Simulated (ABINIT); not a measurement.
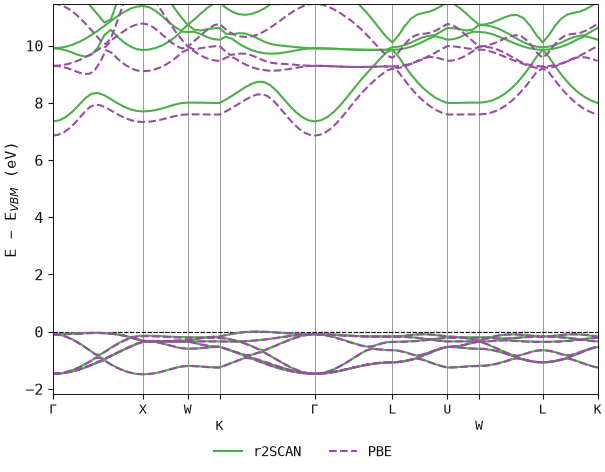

Band structures of fluorite-type BaF2, space group Fm-3m (No. 225), 3 atoms in the primitive cell (cubic a = 6.200 Å), by two methods on the same cell. Each is counted from its own valence-band top.

**What changes from one method to the other?**

r2SCAN gives a gap of 7.35 eV along the path and PBE gives a gap of 6.85 eV along the path.

Settings. r2SCAN: JTH PAW PBE v2.0, no spin polarisation, no spin-orbit coupling, 6×6×6 k mesh, 762 eV cutoff, Fermi-Dirac smearing of 0.05 eV (ABINIT 10.8.3 (patched build)). PBE: SG15 NC PBE v1.2, no spin polarisation, no spin-orbit coupling, 8×8×8 k mesh, 1143 eV cutoff, Fermi-Dirac smearing of 0.05 eV (ABINIT 10.8.3 (patched build)).

Bands are joined in order of energy. Spin-orbit coupling is left out, which matters for Ba. LDA, GGA and most meta-GGA functionals understate gaps. r2SCAN: the PAW data sets were made with another functional.

Wall time of the runs with 3 atoms in the input: r2SCAN band structure, 85 s on 4 MPI ranks of Arm Neoverse V1; PBE band structure, 13 min on one thread of Arm Neoverse V2. The times give a sense of scale, and aren't a controlled comparison. The hosts were shared with other jobs, which can slow a run.
